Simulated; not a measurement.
# TiCo: 5 runs along one coordinate

System: TiCo (Pm-3m, 2 atoms in the cell).
Method: Kohn-Sham DFT of a periodic cell, HSE06, built-in PAW, spin-polarised.

The 5 runs differ only in the geometry, by an even scaling of the cell at fixed fractional positions. The structure derives from a Materials Project entry.

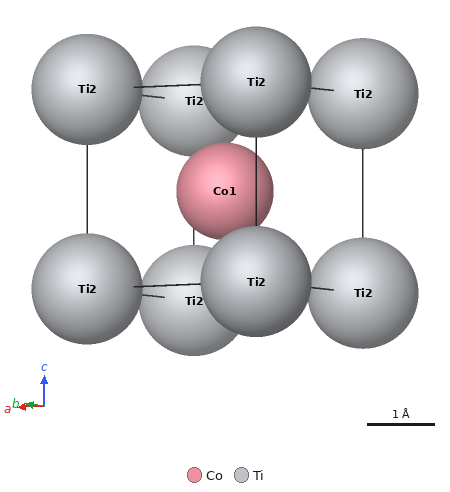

Figure 1. The structure of run 3 (spheres-only view of the cell of the calculation, seen at an oblique angle; atoms are numbered from 1 in the order of the input).

### Input of run 3
```yaml
crystal:
  lattice:
    - [2.98611099, 0.0, 0.0]
    - [0.0, 2.98611099, 0.0]
    - [0.0, 0.0, 2.98611099]
  atoms:
    - { symbol: Co, position: [0.5, 0.5, 0.5], spin: 2.0 }
    - { symbol: Ti, position: [0.0, 0.0, 0.0], spin: 1.0 }
hamiltonian:
  xc: hse06
  pseudopotentials: { kind: paw }
magnetization:
  spin_polarized: true
kpoints:
  mp_grid: { grid: [6, 6, 6] }
scf:
  occupations: { method: fermi_dirac, width: 0.05 }
output:
  forces: true
  stress: true
  eigenvalues: true
  write_density: true
  write_potential: true
  elf: true
  volumetric_format: npy
```

Run 4 differs from it as follows:
```diff
-    - [2.98611099, 0.0, 0.0]
-    - [0.0, 2.98611099, 0.0]
-    - [0.0, 0.0, 2.98611099]
+    - [3.0254064304, 0.0, 0.0]
+    - [0.0, 3.0254064304, 0.0]
+    - [0.0, 0.0, 3.0254064304]
```

### Results, with one run withheld

```csv
run,volume per atom (Å³),"free energy per atom, from the lowest run given (meV)",pressure (GPa)
1,12.781,34.23,12.61
2,13.047,16.51,8.73
3,13.313,4.93,5.26
4,13.846,?,?
5,14.112,0.00,−3.02
```

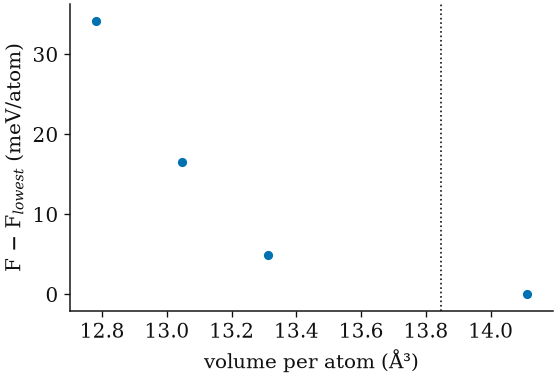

Figure 2. Free energy per atom of the runs given; the dotted line marks run 4.

Estimate the energy of run 4 from the others.

A quadratic polynomial in V^(−2/3) (the Birch–Murnaghan form), fitted to the 4 runs given, misses them by at most 0.07 meV per atom. With x = V^(−2/3) − 0.17816 Å⁻², it reads F = 5.3929 + 3890.4 x + 4.4975e+05 x² (meV per atom). At run 4 it gives −2.95 meV per atom, and the run itself gives −2.85. The slope of the fit gives a pressure −dF/dV of −0.49 GPa there, and the run prints −0.40 GPa. The two needn't agree exactly: the fit is approximate, and the printed stress carries an error of its own. The fit has its minimum at 13.797 Å³ per atom, where V d²F/dV² gives 140 GPa: the bulk modulus at this level, since symmetry fixes the shape and the positions.

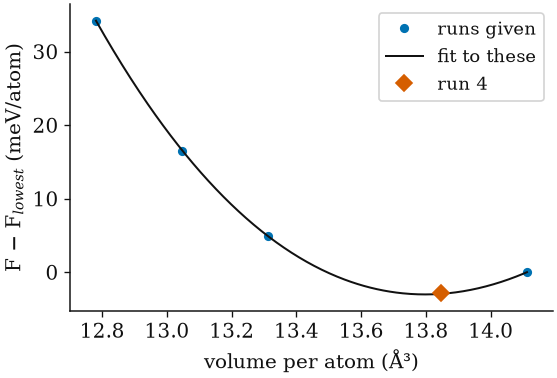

Figure 3. The fit and the withheld run.

### Output, shortened to warnings, some set-up lines, iterations and results (run 4)
```
Warning: output.stress: scf.convergence.dr2_threshold = 1e-7 eV (the SCF's general default) is looser than the 2e-10 eV advised for a printed stress (1e-10 eV for each atom of the cell: 2). What an SCF threshold leaves in a stress goes as its square root, and in the free energy as the threshold itself, and one threshold admits the most on a small cell: of the crystals measured, under no hybrid …
Warning: output.stress: scf.exx.energy_threshold = 1e-6 eV is looser than the 2e-8 eV advised for a stress under a hybrid functional (1e-8 eV for each atom of the cell: 2). Every SCF of the exchange loop can meet its threshold on dr2 while the loop round them stops early: no threshold on dr2 bounds what that leaves in the stress. Set scf.exx.energy_threshold to 2e-8 eV or tighter. The threshold …
Basis set: ecut = 420 eV, 515 PW (Γ), exchange–correlation on 48×48×48 points (8 copies of the dense FFT grid, shifted against one another)
Symmetry: 48 space group operations
k-points: 20 of 216
Initial density: superposition of atomic densities (chi_scale 0.1, normalization cell)
[...]
SCF iter   1: F=—  HF=-7627.172018 eV  |F-HF|=—  |Δ(HF+E_count)|=         —  Δρ=1.77e-1 (↑1.07e-1 ↓1.77e-1)  dr2=1.14e1  dr2_m=3.30e0  M=0.675 μB ∫|m|=0.750 μB  β_m=0.30  …
SCF iter   2: F=—  HF=-7627.046704 eV  |F-HF|=—  |Δ(HF+E_count)|=   1.25e-1  Δρ=1.40e-1 (↑1.40e-1 ↓9.59e-2)  dr2=8.32e0  dr2_m=6.19e-1  M=1.075 μB ∫|m|=1.221 μB  β_m=0.30  …
SCF iter   3: F=—  HF=-7626.489687 eV  |F-HF|=—  |Δ(HF+E_count)|=   5.57e-1  Δρ=4.80e-2 (↑4.18e-2 ↓4.80e-2)  dr2=3.19e-1  dr2_m=4.57e-1  M=0.965 μB ∫|m|=1.086 μB  β_m=0.30  …
SCF iter   4: F=—  HF=-7626.525766 eV  |F-HF|=—  |Δ(HF+E_count)|=   3.61e-2  Δρ=3.03e-2 (↑3.03e-2 ↓2.77e-2)  dr2=1.48e-1  dr2_m=1.62e-1  M=1.019 μB ∫|m|=1.160 μB  β_m=0.30  …
SCF iter   5: F=—  HF=-7626.567395 eV  |F-HF|=—  |Δ(HF+E_count)|=   4.16e-2  Δρ=2.94e-2 (↑2.32e-2 ↓2.94e-2)  dr2=1.92e-1  dr2_m=1.40e-1  M=0.936 μB ∫|m|=1.076 μB  β_m=0.30  …
[... 41 lines ...]
SCF iter   4: F=—  HF=-7624.129198 eV  |F-HF|=—  |Δ(HF+E_count)|=   2.23e-7  Δρ=3.80e-5 (↑2.98e-5 ↓3.80e-5)  dr2=9.29e-7  dr2_m=6.25e-9  M=0.895 μB ∫|m|=2.758 μB  β_m=0.65  …
SCF iter   5: F=—  HF=-7624.129197 eV  |F-HF|=—  |Δ(HF+E_count)|=   1.47e-7  Δρ=8.62e-6 (↑7.25e-6 ↓8.62e-6)  dr2=4.52e-8  dr2_m=4.57e-10  M=0.895 μB ∫|m|=2.758 μB  β_m=0.82  …
SCF iter   6: F=—  HF=-7624.129197 eV  |F-HF|=—  |Δ(HF+E_count)|=   5.56e-9  Δρ=8.48e-6 (↑2.46e-6 ↓8.48e-6)  dr2=3.36e-8  dr2_m=2.38e-9  M=0.895 μB ∫|m|=2.758 μB  β_m=0.66  …
SCF iter   7: F=-7624.129197 eV  HF=-7624.129197 eV  |F-HF|=7.96e-10  |Δ(HF+E_count)|=   3.73e-9  Δρ=9.95e-7 (↑9.95e-7 ↓8.10e-7)  dr2=9.02e-10  dr2_m=2.22e-11  M=0.895 μB …
SCF 4 converged in 7 iterations: F = -7624.129197 eV  dr2 = 9.02e-10
  Residual-converged pass: ⟨swp⟩=3.0  Hψ=1579  notcnv=0  max |occ|·‖R‖ = 2.4e-6 eV (tolerance 2.4e-6 eV)  dr2=7.10e-10  dr2_m=2.57e-11  dr2_onsite=1.14e-10  max |Δocc| = 1.9e-11
hybrid outer 3: dexx = +6.854e-7 eV, tail = 1.11e-8 eV, Δε = 2.62e-3 eV (about 1.82e-4 eV left of the loop's levels), ΔF = 8.62e-27 eV/Å (tail 3.82e-27)
this state was not tested for a lower state beside it, because the functional holds exact exchange (a hybrid, or Hartree-Fock), whose exchange loop this test does not read (fock_operator); the stability check (scf.self_checks: high) cannot read this state: a pseudopotential is PAW: the check reads …
hybrid SCF converged: 3 outer / 26 inner (+21 warm-up), last move |dexx| = 6.85e-7 eV, tail = 1.11e-8 eV
Magnetization: 0.8950 μB (14.9475 up, 14.0525 down)
Absolute magnetization: 2.7581 μB (∫|ρ↑−ρ↓|, with the PAW one-centre terms)
Spin contamination: 0.6828 ħ² per cell (⟨S²⟩ above its minimum at these occupations)
Per-site moments (μB) at R_I (Å): [(1.809111191008463, 1.080782515518419), (-0.5362700390894464, 1.080782515518419)]
Free energy (F): -7624.129197 eV
Frozen-core exchange: fock
Harris-Foulkes:  -7624.129197 eV  (|F-HF|=7.96e-10)
Internal energy: -7624.119541 eV  (E = F + TS)
E sigma→0 (E₀):  -7624.124369 eV
Entropy (-TS):   -0.009656 eV (-4.828 meV/atom)
Fermi energy:    15.860166 eV
--- Per-component energies (eV) ---
  E_band       = -508.664713
  E_kinetic    = 726.573248
  E_local      = -3954.477403  (includes V_loc(G=0)·N_el)
  E_nonlocal   = 462.036274
  E_hartree    = 1664.791342
  E_xc         = -205.612355
  E_vxc        = -259.977284  (∫ρ·V_xc dr)
  E_exx        = -123.989994  (= α·E_x^exact, valence–valence)
  E_paw        = -2490.729579  (= ΣΔE_a)
  E_vpaw       = -564.421428  (= ΣTr[D̂ρ^β])
  E_aug_tail   = 0.000169  (compensation charges beyond the density's cutoff)
  E_ewald      = -3702.328997
  E_core_change = -0.382246  (= ΣΔE_core)
  E_smearing   = -0.009656  (= −TS)
  E_closure    = -0.000000  (closes the sum)
  Σ components = -7624.129197   (vs F -7624.129197, Δ=0.00e0)
--- Forces (eV/Å), atoms counted from 1 ---
  atom   1  Co     0.00000000     0.00000000     0.00000000
  atom   2  Ti     0.00000000     0.00000000     0.00000000
  max |Σ_I F_I| component: 8.72e-27 eV/Å
--- Stress (GPa, compression-positive) ---
       -0.402386      -0.000000       0.000000
        0.000000      -0.402386       0.000000
        0.000000       0.000000      -0.402386
  P = ⅓ Tr σ = -0.4024 GPa (-4.024 kbar)
```

The program warns: no lower state was ruled out; the exchange loop's threshold is looser than advised for the stress; the SCF threshold is looser than advised for the printed stress. Points of doubt noted for this run: state may lie high.

Run times: 5 timed runs behind this (HSE06 single point; inputs of 2 atoms) took 40 to 70 s of wall time each (median 53 s), on one NVIDIA H100 GPU, with 2 threads of AMD EPYC 7R13 (Zen 3). The hosts were shared, and the program was a development build.
